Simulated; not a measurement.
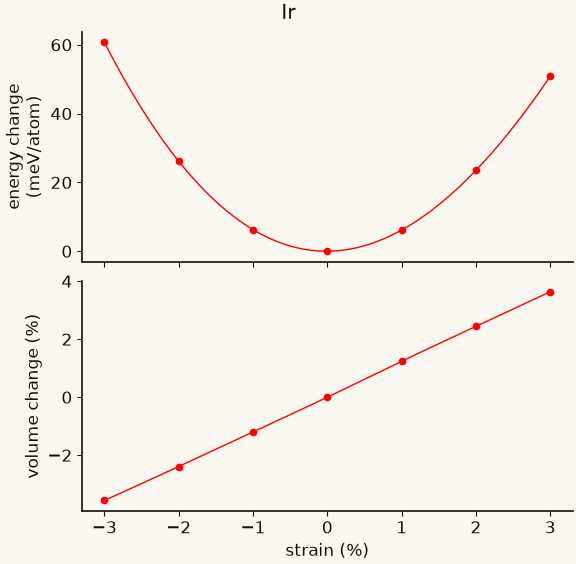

The plot gives the computed energy change and volume change against strain for Ir, space group Fm-3m (No. 225).

Starting cell:
```yaml
crystal:
  lattice:
    - [1.91507, 1.91507, 0.00000]
    - [-1.91507, 1.91507, 0.00000]
    - [0.00000, 0.00000, 3.83014]
  atoms:
    - { symbol: Ir, position: [0.00000, 0.00000, 0.00000] }
    - { symbol: Ir, position: [0.50000, 0.50000, 0.50000] }
```

How it was computed, with an electronic-structure code: energy, stress and cell of a relaxed crystal along a series of strains, atoms and what the cell freedom names relaxed within the symmetry; plane waves with PAW datasets, Γ-centred k mesh; energies extrapolated to zero smearing. Level: PBEsol, no spin polarisation.

- wave cutoff: 420 eV
- k mesh: 20×20×14
- occupations: Gaussian
- smearing width: 0.1 eV
- strain kind: biaxial in the ab plane
- cell freedom: length and tilt of c free

### Is the starting structure at a minimum along this coordinate?

Yes: the energy rises on both sides of the starting structure, which is therefore a minimum along this path.

### How does the volume change vary with strain?

It rises from −3.56 % at strain −3 % to 3.64 % at 3 %.

### Is there a gap?

No, the levels on the k mesh show a metal at every point.

Wall-clock times with 2 atoms in the input: PBEsol single point, 11 s on one thread of Arm Neoverse V2; PBEsol cell relaxation (6 runs), 31 to 40 s each on one thread of Intel Xeon 6975P-C (Granite Rapids). The times give a sense of scale, and aren't a controlled comparison. The hosts were shared, so the times are rough. The program was a development build.
